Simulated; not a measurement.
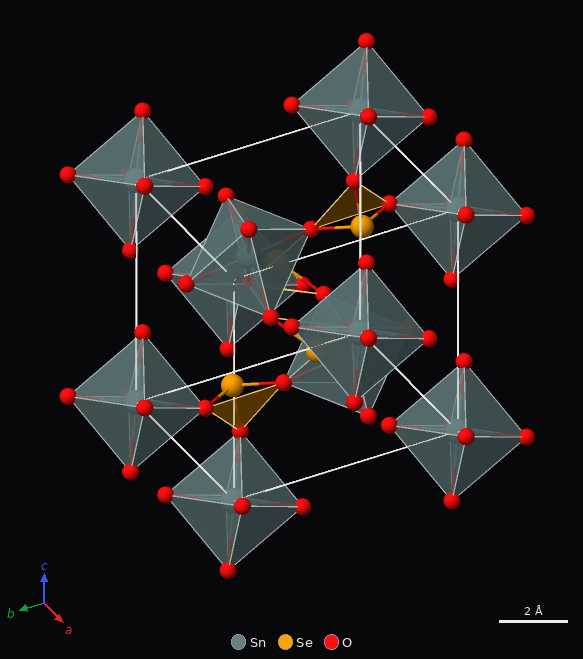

This polyhedral model is shown from a general direction. The frame is the conventional unit cell; atoms at its boundary are shown with their periodic copies. Some atoms of the next cells are drawn as well. Cell: a = 4.808 Å, b = 8.586 Å, c = 7.030 Å, α = 90.00°, β = 111.29°, γ = 90.00°.

- The formula is SnSe₂O₆.
- It is primitive monoclinic, space group P2_1/c (No. 14).
- There are 18 atoms in the cell: 2 Sn, 4 Se, 12 O.
- Sn is coordinated by six O in a distorted octahedral arrangement at about 2.0 Å. Se is linked to three O in a trigonal pyramidal arrangement at about 1.7 Å. O sits among one Sn and one Se in a bent arrangement (about 2.1 Å to Sn, 1.7 Å to Se).
- The bonds build a three-dimensional framework.

Source of the structure: a structure listed in the Materials Project. Earlier steps of the study, as a rule a relaxation of our own, may have changed the cell and positions, so they can lie some per cent off the listed ones. It was the input of a calculation with the program.

At this level of theory the run's own cell isn't at rest (compressed, at 6 GPa and force components up to 0.6 eV/Å), so its distances can differ from those at equilibrium, the more so the softer the solid.

The run behind this (18 atoms in its input) took 11 s on one NVIDIA H100 GPU, with 4 threads of AMD EPYC 7R13 (Zen 3). The host was shared, and the program was a development build.
